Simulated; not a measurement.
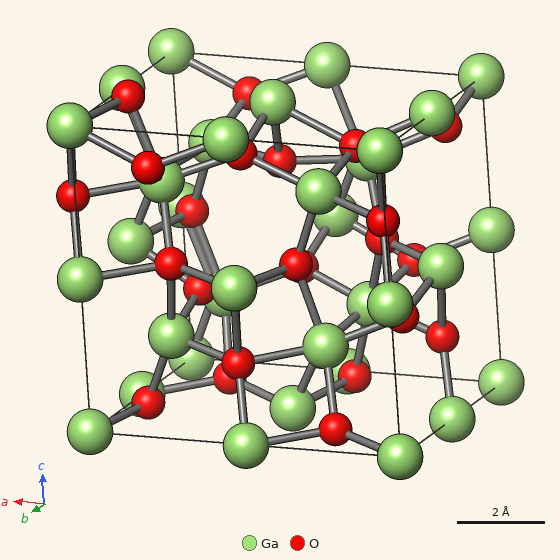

The image is a ball-and-stick drawing of a crystal, viewed from a general direction. The lines enclose the supercell; boundary atoms appear with their images. The host is Ga2O3, in a cell of 40 sites, and the cell carries a charge of +1.

**What defect is present?**

A gallium vacancy. Around the empty site lie six O at about 2.2 Å.

Calculation details: DFT PBE, scalar-relativistic, plane waves, PAW; a cutoff energy of 420 eV, k-points on a 2×2×2 grid, Gaussian smearing of 0.01 eV, collinear spins.

**Does the calculation give a net moment?**

Yes, a net moment of 4.0 μB per cell in this solution.

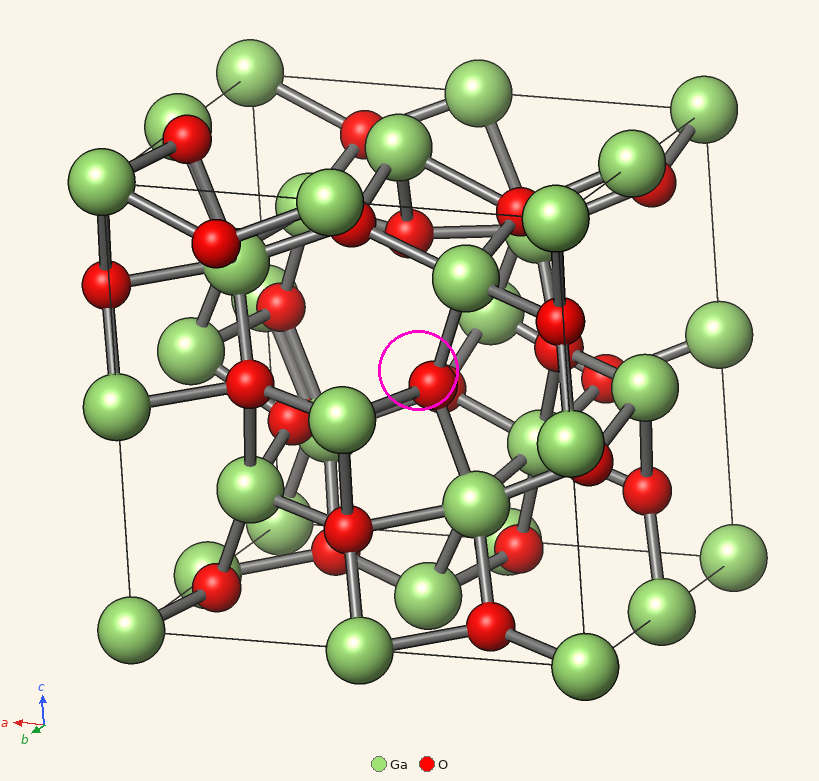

The same cell with a ring at the defect's site.

The atoms were relaxed in the host's cell with DFT PBE, scalar-relativistic, plane waves, PAW.

Cost: the PBE relaxation behind this (39 atoms in its input) took 1.9 min of wall time on 4 threads of Intel Xeon Platinum 8488C (Sapphire Rapids), with a peak memory of 1.8 GiB. The machine was shared, and the program was a development build.
